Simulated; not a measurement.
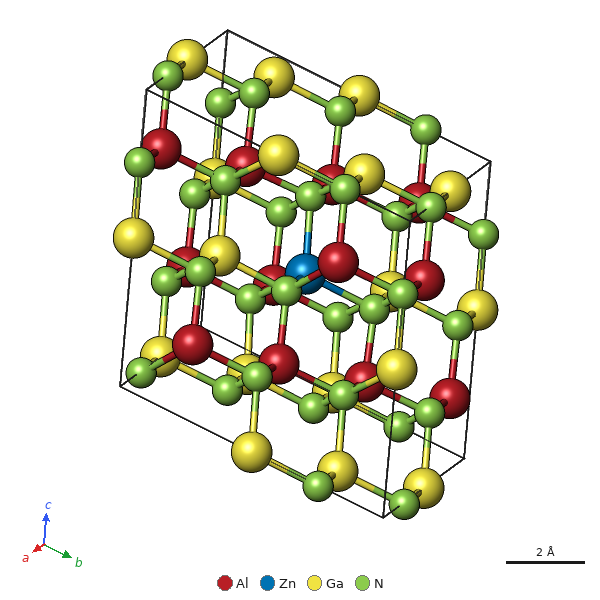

View slightly off an axis, drawn as a ball-and-stick model. Atoms at the boundary of the supercell (the box) are drawn once for each face, edge or corner they touch. The host is AlGaN₂, in a cell of 32 sites, and the cell carries a charge of +1.

Q: How does this supercell depart from the perfect host?

A: Zinc on a gallium site (a substitutional impurity). It is bonded to four N in a tetrahedral arrangement at about 2.0 Å.

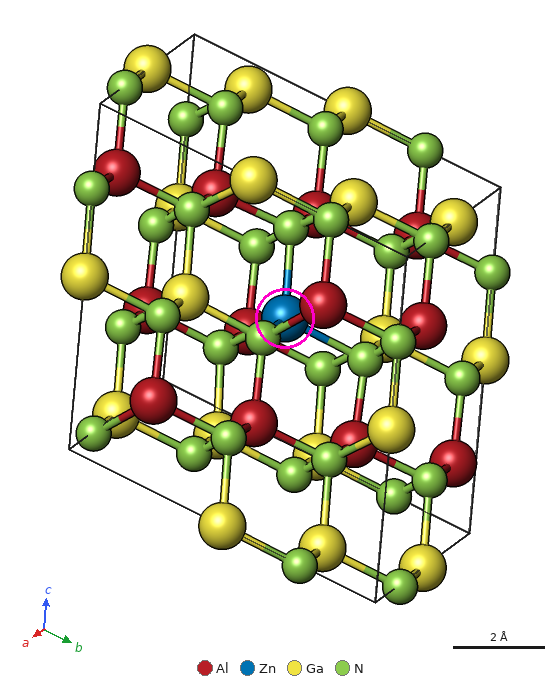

The same cell with a ring at the defect's site.

The atoms were relaxed in the host's cell with DFT PBE, scalar-relativistic, plane waves, PAW.

A run of the PBE relaxation behind this (32 atoms in its input) took 33 s (wall time) on 4 threads of Arm Neoverse V1, with a peak memory of 1 GiB. The machine was shared, so the time is rough. The program was a development build.
